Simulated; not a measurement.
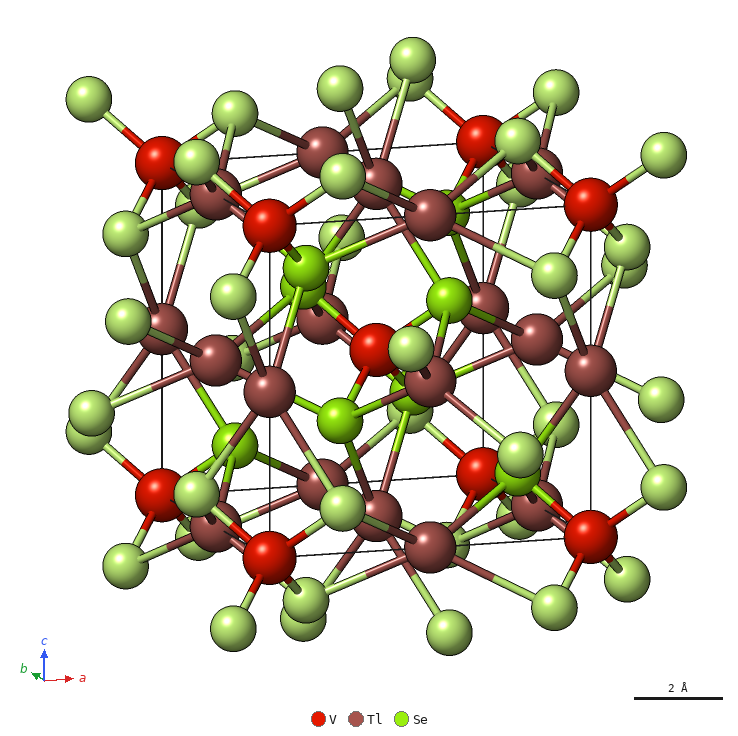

A ball-and-stick rendering, viewed slightly off an axis. The conventional unit cell is outlined; an atom on or near a face, edge or corner is repeated at each equivalent position. Periodic images bonded to atoms of the box are shown as well, in fainter colours.

Tl3VSe4, space group I-43m (No. 217), a = 7.729 Å, b = 7.729 Å, c = 7.729 Å, α = 90.00°, β = 90.00°, γ = 90.00°. The model was built from a structure listed in the Materials Project. Earlier steps of the study, as a rule a relaxation of our own, may have changed the cell and positions, so they can lie some per cent off the listed ones. It was run through an electronic-structure code as a DFT input.

This one geometry was computed with an electronic-structure code (DFT, plane waves, PAW) at five levels of theory: HSE06, PBE, PBE with spin-orbit coupling, r2SCAN and PBE0.

**How does the band gap change with the level of theory?**

PBE with spin-orbit coupling: a gap of 1.52 eV, indirect; PBE: a gap of 1.57 eV, direct; r2SCAN: a gap of 1.77 eV, direct; HSE06: a gap of 2.30 eV, direct; PBE0: a gap of 2.99 eV, direct.

**Collect the results in a table.**

| level | cutoff (eV) | k-mesh of the run's cell | gap (eV) | pressure (GPa) |
| --- | --- | --- | --- | --- |
| HSE06 | 420 | 4×4×4 | 2.30 | 0.7 |
| PBE | 420 | 6×6×6 | 1.57 | 1.9 |
| PBE with spin-orbit coupling | 420 | 6×6×6 | 1.52 | 1.8 |
| r2SCAN | 500 | 6×6×6 | 1.77 | 0.9 |
| PBE0 | 420 | 4×4×4 | 2.99 | 0.7 |

Gaps are taken on the k-mesh or band path of each run.

Time and hardware: 5 timed runs behind this (inputs of 8 atoms) took 17 s to 3.3 min of wall time each (median 94 s), on 4 threads of Arm Neoverse V1. Among them: PBE band structure, 17 s; r2SCAN single point, 17 s; PBE0 single point, 3.2 min; HSE06 single point, 3.3 min. Each time covers all that its run computed. The hosts were shared with other jobs. The program was a development build.
